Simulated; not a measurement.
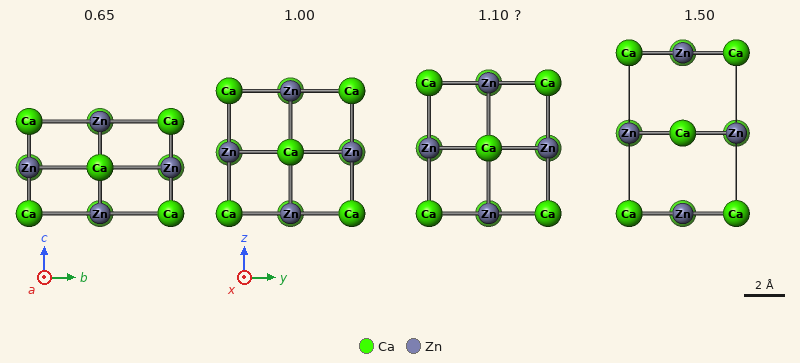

Energy scan for crystalline CaZn (Fm-3m), in which the ratio of the cell's length along z to its lengths across, counted as 1 for the reference, is changed at fixed volume (a tetragonal or Bain path), with the atoms kept at their fractional coordinates. x, y and z are the Cartesian axes of the input. The picture is a ball-and-stick view of the conventional cell (4 times the calculation's cell), seen along the a axis. Lengths and directions refer to the drawn axes.

Method: DFT PBEsol, scalar-relativistic, plane waves, PAW. Set-up: plane-wave cutoff 420 eV; k-point mesh 14 × 14 × 14; occupations gaussian; smearing width 0.15 eV; no spin polarisation. Energies (free energies at the smearing named) are counted from the cell as listed in its source, which wasn't relaxed.

```csv
axial ratio over its reference value,ΔE (meV/atom)
0.650,1051
0.707,642
0.780,310
0.850,127
0.920,32
1.000,0
1.100,?
1.200,122
1.300,239
1.414,396
1.500,528
```

Estimate the missing energy from the other rows, and compare with the calculation.

A straight line between the two neighbours gives 61 meV/atom. A cubic through the four nearest rows (0.920, 1.000, 1.200, 1.300) gives, with Lagrange weights, (−0.2350)(32) + (0.7500)(0) + (0.6429)(122) + (−0.1579)(239) = 33 meV/atom. The calculation gives 36 meV/atom, so the cubic is 3 meV/atom too low and the straight line 25 meV/atom too high, as the curve bends upwards here.

The whole profile:

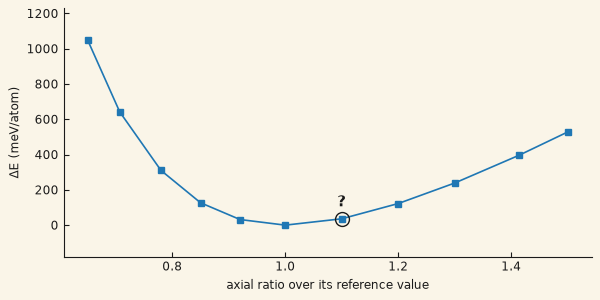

Time and hardware: 11 of the runs behind this (PBEsol single point; inputs of 2 atoms) took 4.5 to 13 s of wall time each (median 11 s), on one thread (processor not recorded). The program was a development build.
